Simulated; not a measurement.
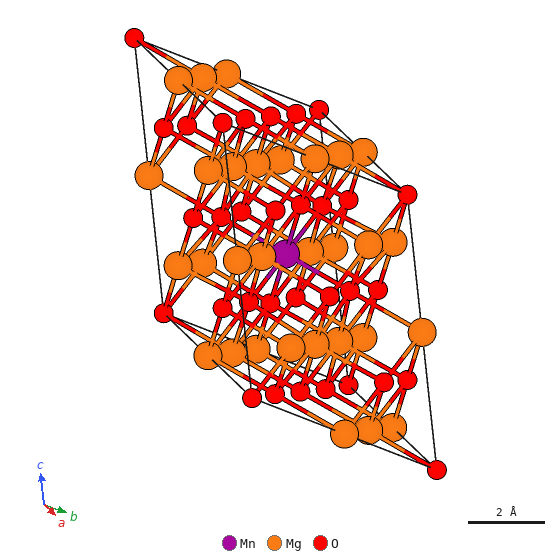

This ball-and-stick model is shown slightly off an axis. Thin lines show the supercell, with boundary atoms drawn in all their periodic places. The host is MgO, in a cell of 32 sites, and the cell carries a charge of +1.

**Identify the point defect.**

Manganese on a magnesium site (a substitutional impurity). It is bonded to six O in a distorted octahedral arrangement at about 2.0 to 2.2 Å.

All computed values are from the program, DFT PBE, scalar-relativistic, plane waves, PAW. Settings: wavefunction cutoff 420 eV, a 2×2×2 k-point grid, Gaussian smearing of 0.01 eV, collinear spins.

**Does the cell have a net magnetic moment?**

Yes, 4.0 μB in the cell.

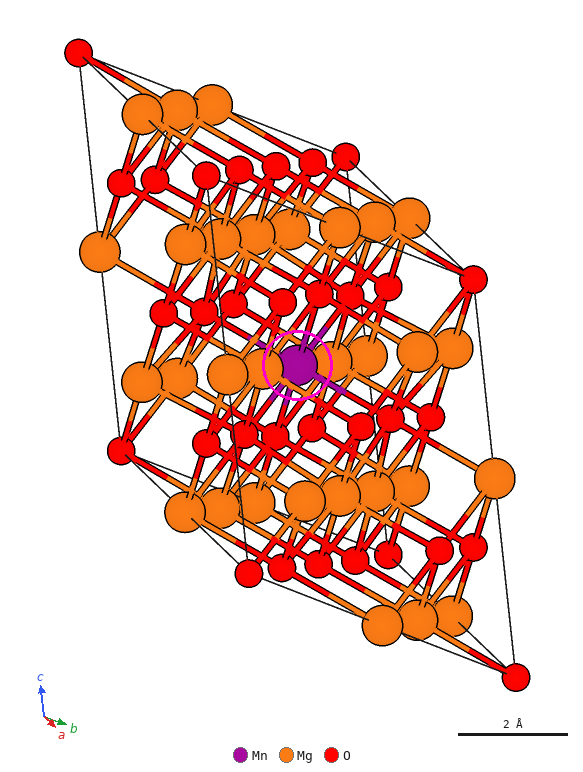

The same cell with a ring at the defect's site.

The atoms were relaxed in the host's cell with the program, DFT PBE, scalar-relativistic, plane waves, PAW.

Cost: the PBE relaxation behind this (32 atoms in its input) took 6.7 min (wall time) on 4 threads of Arm Neoverse V1, with a peak memory of 1.3 GiB. The machine was shared with other jobs. The program was a development build.
